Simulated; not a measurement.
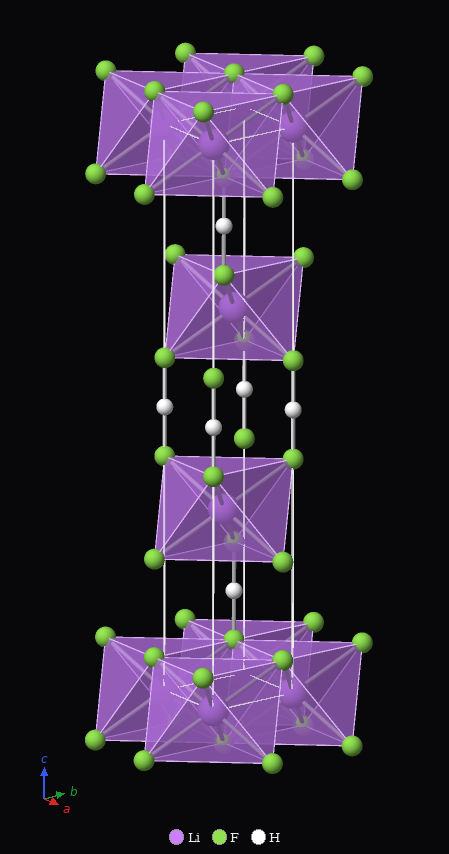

Structure drawing (polyhedral), viewed slightly off an axis. The drawn cell (a repeat of the simulation cell) is outlined; an atom on or near a face, edge or corner is repeated at each equivalent position. A few atoms beyond the faces are included.

LiHF₂, a = 2.935 Å, b = 2.935 Å, c = 13.019 Å, α = 90.00°, β = 89.90°, γ = 120.00°. Strictly the space group is C2/m (No. 12, within 0.01 Å). It is a distorted form of a rhombohedral (trigonal R) structure, space group R-3m (No. 166) within 0.25 Å: delafossite (3R) type. Starting structure: a structure listed in the Materials Project. The cell was then strained or its atoms displaced on purpose. It was run through an electronic-structure code as a DFT input.

This one geometry was computed with an electronic-structure code (DFT, plane waves, PAW) at three levels of theory: HSE06, r2SCAN and PBE.

Q: Which level gives the highest pressure at this volume, and what does that say about its equilibrium volume?

A: Highest: PBE (5.5 GPa), which points to the largest equilibrium volume. Lowest, with the smallest volume: r2SCAN (1.4 GPa). Levels within 0.5 GPa of each other can't be told apart.

Q: How does the band gap change with the level of theory?

A: PBE: a gap of 8.50 eV, indirect; r2SCAN: a gap of 9.27 eV, indirect; HSE06: a gap of 10.80 eV, indirect.

Q: Collect the results in a table.

A:
| level | cutoff (eV) | k-mesh of the run's cell | gap (eV) | pressure (GPa) |
| --- | --- | --- | --- | --- |
| HSE06 | 420 | 8×8×4 | 10.80 | 2.1 |
| r2SCAN | 500 | 10×10×6 | 9.27 | 1.4 |
| PBE | 420 | 10×10×6 | 8.50 | 5.5 |

Gaps are taken on the k-mesh, the band path or extra points of each run.

Wall time of the runs with 4 atoms in the input: PBE single point, 1.4 s; r2SCAN single point, 2.6 s; HSE06 single point, 37 s. They ran on 4 threads of Intel Xeon Platinum 8375C (Ice Lake). Launch command: `dft run input.yaml --threads 4 --pin off --max-ram 4608MiB --backend cpu --events-out ev --progress --plain --runs-dir out`. This isn't a like-for-like benchmark. The hosts were shared with other jobs. The program was a development build.
